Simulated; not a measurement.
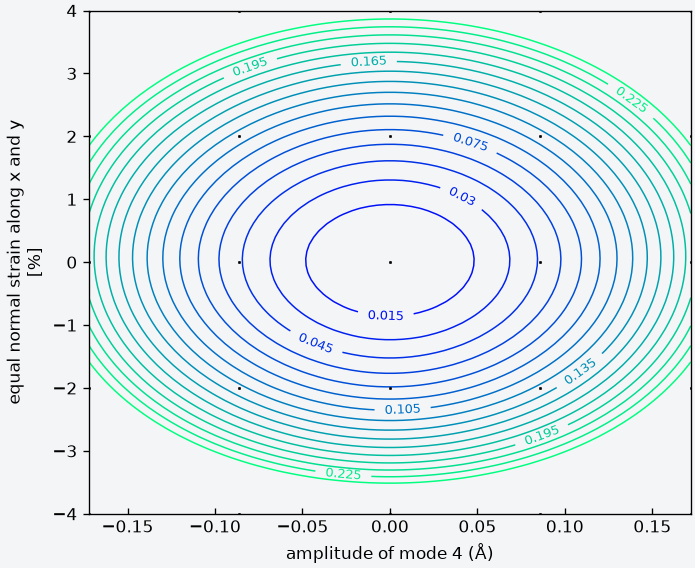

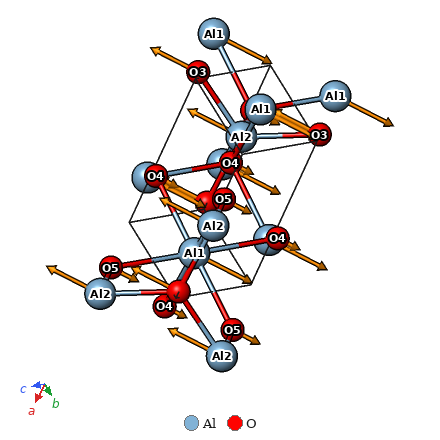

Energy landscape of Al2O3 (R3m, No. 160; 5 atoms in the cell). The energy is mapped over a normal mode and a strain (zone-centre modes of the 5-atom cell of this scan). First axis: amplitude of mode 4 (231 cm⁻¹), largest displacement in the unstrained cell. Second axis: equal normal strain along x and y. Nothing is relaxed (the pattern is fixed in fractional coordinates). The scan uses a 5 × 5 grid; 15 points were computed and 10 follow by symmetry. Points are written as (first, second). All energies are given in eV per cell relative to the lowest grid point. These are results of DFT LDA, scalar-relativistic, plane waves, PAW, not measurements. Settings: cutoff 520 eV, k-mesh 9×9×9, gaussian smearing 0.05 eV, no spin polarisation.

In the figure: contour lines labelled in eV (none above 0.24), dots at the grid points. Between grid points the surface is interpolated. The second picture is the structure at the lowest point

> Where are the wells?

The lowest grid point is at (0.000 Å, 0 %). It is the only kind of minimum in the scanned range. The highest grid point, (−0.172 Å, −4 %), lies 0.524 eV above the lowest. The gap on the k-mesh is 4.4 eV at the lowest point and runs from 3.4 to 5.3 eV over the map.

Grid values (eV):

| second ↓, first → | −0.172 | −0.086 | 0.000 | 0.086 | 0.172 |
| --- | --- | --- | --- | --- | --- |
| 4 | 0.433 | 0.301 | 0.257 | 0.301 | 0.433 |
| 2 | 0.249 | 0.113 | 0.068 | 0.113 | 0.249 |
| 0 | 0.187 | 0.047 | 0.000 | 0.047 | 0.187 |
| −2 | 0.269 | 0.125 | 0.076 | 0.125 | 0.269 |
| −4 | 0.524 | 0.374 | 0.323 | 0.374 | 0.524 |

The input of one point:

```yaml
crystal:
  lattice:
    - [1.4941747454, 0.8626621915, 5.716794551]
    - [-1.4941747454, 0.8626621915, 5.716794551]
    - [0.0, -1.725324383, 5.716794551]
  atoms:
    - { symbol: Al, position: [0.8070154958, 0.8070154958, 0.8070154958] }
    - { symbol: Al, position: [0.3066487047, 0.3066487047, 0.3066487047] }
    - { symbol: O, position: [0.9718583437, 0.9718583437, 0.9718583437] }
    - { symbol: O, position: [0.4179022299, 0.4179022299, 0.4179022299] }
    - { symbol: O, position: [0.1935742059, 0.1935742059, 0.1935742059] }
basis:
  ecutwfc: 520.0
kpoints:
  mp_grid: { grid: [9, 9, 9] }
hamiltonian:
  xc: lda
  pseudopotentials: { kind: paw, paw: { folder: soft_1 } }
scf:
  occupations: { method: gaussian, width: 0.05 }
output:
  forces: true
  stress: true
  eigenvalues: true
  write_density: true
  write_potential: true
  elf: true
  volumetric_format: npy
```

Each point was launched as `dft run input.yaml --threads 1 --pin off --max-ram 2048MiB --backend cpu --events-out ev --progress --plain --runs-dir out`. Time for the 15 points that were run: 13 min on 1 thread of Arm Neoverse N1, on a shared host.
